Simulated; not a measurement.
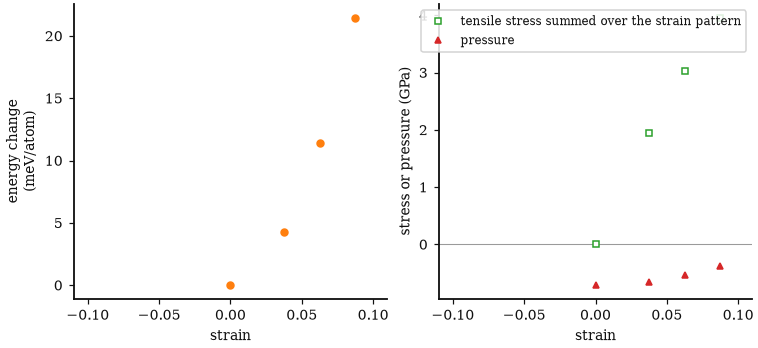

The picture above shows the energy change, tensile stress summed over the strain pattern and pressure against strain for Ge, space group I4_1/amd (No. 141).

Starting cell:
```yaml
crystal:
  lattice:
    - [-2.57449, 2.57449, 1.39741]
    - [2.57449, -2.57449, 1.39741]
    - [2.57449, 2.57449, -1.39741]
  atoms:
    - { symbol: Ge, position: [0.25000, 0.75000, 0.50000] }
    - { symbol: Ge, position: [0.50000, 0.50000, 0.00000] }
```

Method: homogeneous strain of a crystal along one Voigt pattern with engineering shear, fractional coordinates fixed, by plane-wave density functional theory with PAW datasets, free energies less that of the undisturbed cell, pressure positive in compression; scalar-relativistic. Level: PBEsol, no spin polarisation.

wave cutoff 420 eV; k mesh 20×20×20; occupations Gaussian; smearing width 0.15 eV; k shift (0, 0, 0) (mesh steps); start as given; strain pattern (0, 0, 0, 0, 0, 1) (xx yy zz yz xz xy with engineering shear).

The points at strain −0.075, −0.025, 0.05 and 0.1 follow from computed ones by symmetry.

The points at strain −0.1000, −0.0750, −0.0500, −0.0250, 0.0250, 0.0500, 0.0750 and 0.1000 are left out of the plot. What values does the calculation give there?

```json
{"strain": "-0.1000", "energy change (meV/atom)": "27.48", "tensile stress summed over the strain pattern (GPa)": "-4.357", "pressure (GPa)": "-0.275"}
{"strain": "-0.0750", "energy change (meV/atom)": "16.11", "tensile stress summed over the strain pattern (GPa)": "-3.496", "pressure (GPa)": "-0.463"}
{"strain": "-0.0500", "energy change (meV/atom)": "7.46", "tensile stress summed over the strain pattern (GPa)": "-2.518", "pressure (GPa)": "-0.606"}
{"strain": "-0.0250", "energy change (meV/atom)": "1.90", "tensile stress summed over the strain pattern (GPa)": "-1.321", "pressure (GPa)": "-0.688"}
{"strain": "0.0250", "energy change (meV/atom)": "1.90", "tensile stress summed over the strain pattern (GPa)": "1.321", "pressure (GPa)": "-0.688"}
{"strain": "0.0500", "energy change (meV/atom)": "7.46", "tensile stress summed over the strain pattern (GPa)": "2.518", "pressure (GPa)": "-0.606"}
{"strain": "0.0750", "energy change (meV/atom)": "16.11", "tensile stress summed over the strain pattern (GPa)": "3.496", "pressure (GPa)": "-0.463"}
{"strain": "0.1000", "energy change (meV/atom)": "27.48", "tensile stress summed over the strain pattern (GPa)": "4.357", "pressure (GPa)": "-0.275"}
```

Keep in mind: reference crystal is not relaxed.

Time and hardware: 8 of the runs behind this (PBEsol single point; inputs of 2 atoms) needed 20 to 92 s of wall time each (median 76 s), on one thread of Arm Neoverse V1 or Intel Xeon at 2.5 GHz (Skylake/Cascade Lake). Launch command: `dft run input.yaml --threads 1 --pin off --max-ram 2560MiB --backend cpu --events-out ev --progress --plain --runs-dir out`. The hosts were shared, so the times are rough. The program was a development build.
